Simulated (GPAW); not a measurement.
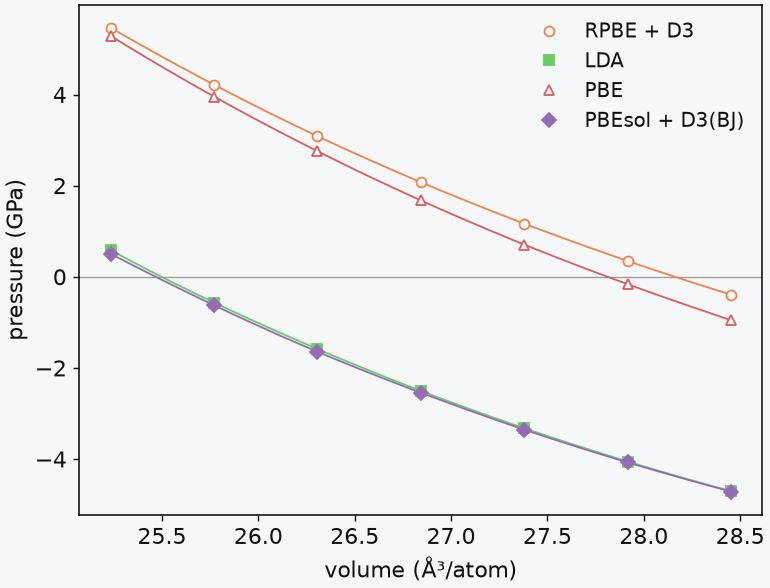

Plotted: pressure against volume, with one curve for each functional, for Sr₃SnO (space group Pm-3m).

Method: PAW DFT in plane waves, on a grid or in atomic orbitals, no spin polarisation; energies at scaled volumes of the given cell, shape and fractions fixed, counted from the fit's minimum, third-order Birch-Murnaghan fit (GPAW 26.7.0). All runs: no spin polarisation.

- occupations: Fermi–Dirac
- smearing width: 0.05 eV
- wave cutoff: 800 eV

Settings that differ: RPBE + D3: k mesh 4×4×4, potentials GPAW-PAW-data-sets-(gpaw-data-1.2.1); LDA: k mesh 4×4×4, potentials PAW-data-sets-made-by gpaw-setup-for-the-functional; PBE: k mesh 5×5×5, potentials GPAW-PAW-data-sets-(gpaw-data-1.2.1); PBEsol + D3(BJ): k mesh 4×4×4, potentials PAW-data-sets-made-by gpaw-setup-for-the-functional.

Question: For RPBE + D3: what does the pressure do across the range?

Answer: It falls from 5.47 GPa at volume 25.23 Å³/atom to −0.39 GPa at 28.45 Å³/atom, and changes sign near 28.17 Å³/atom.

Question: For LDA: read off the course of the pressure.

Answer: It falls from 0.59 GPa at volume 25.23 Å³/atom to −4.70 GPa at 28.45 Å³/atom, and changes sign near 25.51 Å³/atom.

Question: For PBE: how does the pressure vary with volume?

Answer: It falls from 5.29 GPa at volume 25.23 Å³/atom to −0.95 GPa at 28.45 Å³/atom, and changes sign near 27.82 Å³/atom.

Wall times with 5 atoms in the input: PBE equation of state, 5.5 min; LDA equation of state, 6.7 min; PBEsol+D3(BJ) equation of state, 6.9 min; RPBE+D3 equation of state, 7.1 min. They ran on one thread of Arm Neoverse V1 or Arm Neoverse V2. This isn't a like-for-like benchmark. The hosts were shared, so the times are rough.
